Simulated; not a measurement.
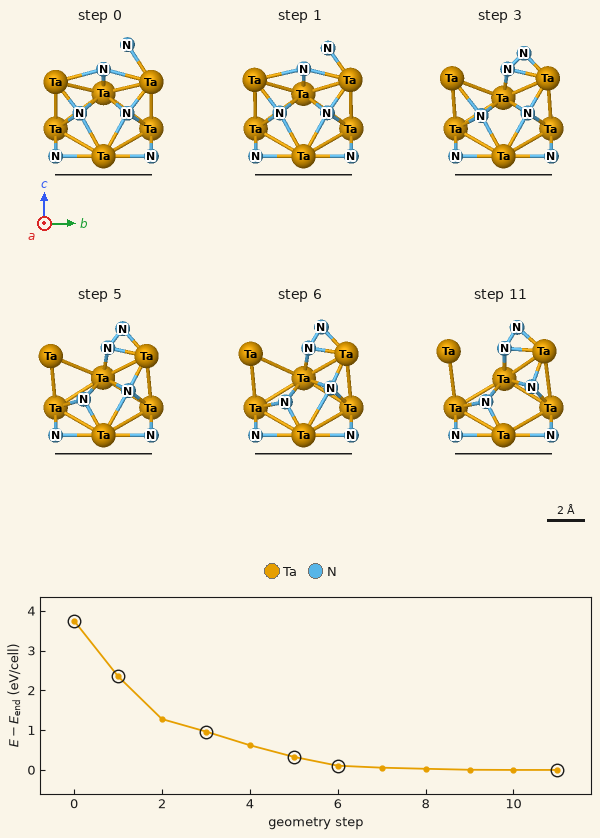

Frames of a constrained relaxation of a slab of composition Ta4N5 (cut from the P6/mmm phase), marked on the history of the run. Style: ball-and-stick. Shown: the 3 × 1 repeat of the cell, outlined in the plane, without the vacuum, along the a axis.

Case: N put at a bridge N-Ta site. The slab is the (1 0 0) face of TaN with N on it. 3 atoms are held fixed.

Computed with an electronic-structure code, DFT PBEsol, scalar-relativistic, plane waves, PAW.

Input file:
```yaml
crystal:
  lattice:
    - [2.903587389, 0.0, 0.0]
    - [0.0, 5.2050894135, 0.0]
    - [0.0, 0.0, 23.507739661]
  atoms:
    - { symbol: Ta, position: [0.0, 0.5, 0.3615830413] }
    - { symbol: "N", position: [0.0, 0.0, 0.3615830413] }
    - { symbol: Ta, position: [0.5, 0.0, 0.4255015596] }
    - { symbol: "N", position: [0.0, 0.2521432926, 0.4609379267] }
    - { symbol: "N", position: [0.0, 0.7478567074, 0.4609379267] }
    - { symbol: Ta, position: [0.5, 0.5, 0.5076494528] }
    - { symbol: Ta, position: [0.0, 0.0, 0.5333424101] }
    - { symbol: "N", position: [0.0, 0.5, 0.5627604636] }
    - { symbol: "N", position: [1.0, 0.75, 0.6197629666] }
basis:
  ecutwfc: 420
kpoints:
  mp_grid: { grid: [10, 6, 1] }
hamiltonian:
  xc: pbesol
scf:
  occupations: { method: gaussian, width: 0.1 }
output:
  forces: true
  eigenvalues: true
  write_density: true
  write_potential: true
  elf: true
  volumetric_format: npy
relax:
  adjacent_minimum: "off"
  f_tol: 0.03
  max_steps: 70
  constraints: [{ sites: [0, 1, 2] }]
efield:
  axis: 3
  dipole_correction: true
  ramp_width: 0.04
```

Command:
```bash
dft run input.yaml --threads 2 --pin off --max-ram 5120MiB --backend cpu --events-out ev --progress --plain --runs-dir out
```

### What happens along the run?

The energy falls by 3.753 eV per cell of the calculation in 11 geometry steps. The largest force component left free by the constraints goes from 4.4 to 0.027 eV/Å. The atom that moves furthest is Ta7 (0.65 Å at 36° to the normal (+c side)). Largest moves by element: Ta 0.65 Å, N 0.61 Å. The cell doesn't change. Some distances before and after: N4–Ta7 2.149 → 3.404 Å, Ta6–Ta7 3.041 → 3.678 Å, Ta1–N4 2.668 → 2.065 Å, N8–N9 1.868 → 1.332 Å. New near contacts form, among them: N8–N9 (1.87 → 1.33 Å). Near contacts open, among them: N4–Ta7 (2.15 → 3.40 Å). Among the angles between lasting bonds that change: Ta3–N5–Ta7 86.2° → 109.7°, Ta3–N4–Ta6 173.6° → 150.4°, Ta3–N5–Ta6 173.6° → 157.6°. From step 0 to 1: N9 moves most (0.19 Å), energy −1.397 eV per cell of the calculation. From step 1 to 3: N9 moves most (0.35 Å), energy −1.390 eV per cell of the calculation. From step 3 to 5: N4 moves most (0.29 Å), energy −0.636 eV per cell of the calculation. From step 5 to 6: N5 moves most (0.19 Å), energy −0.223 eV per cell of the calculation. From step 6 to 11: N9 moves most (0.24 Å), energy −0.107 eV per cell of the calculation.

```
step  E − E(0), meV/atom  largest force component, eV/Å
   0                0.00                         4.4440
   1             -155.23                         3.5925
   2             -274.85                         2.1422
   3             -309.68                         5.2118
   4             -347.91                         0.8195
   5             -380.37                         0.7016
   6             -405.09                         0.4630
   7             -410.63                         1.0707
   8             -413.73                         0.9838
   9             -416.46                         0.4088
  10             -416.95                         0.0381
  11             -416.96                         0.0270
```

Limits of the set-up: the cell has an odd number of electrons but was run without spin polarisation; the periodic images lie only 2.9 Å apart, so the values are limited by the cell's size.

Timing: the PBEsol relaxation behind this (9 atoms in its input) needed 3.5 min of wall time on 2 threads of Intel Xeon Platinum 8488C (Sapphire Rapids), with a peak memory of 0.77 GiB. The host was shared, and the program was a development build.
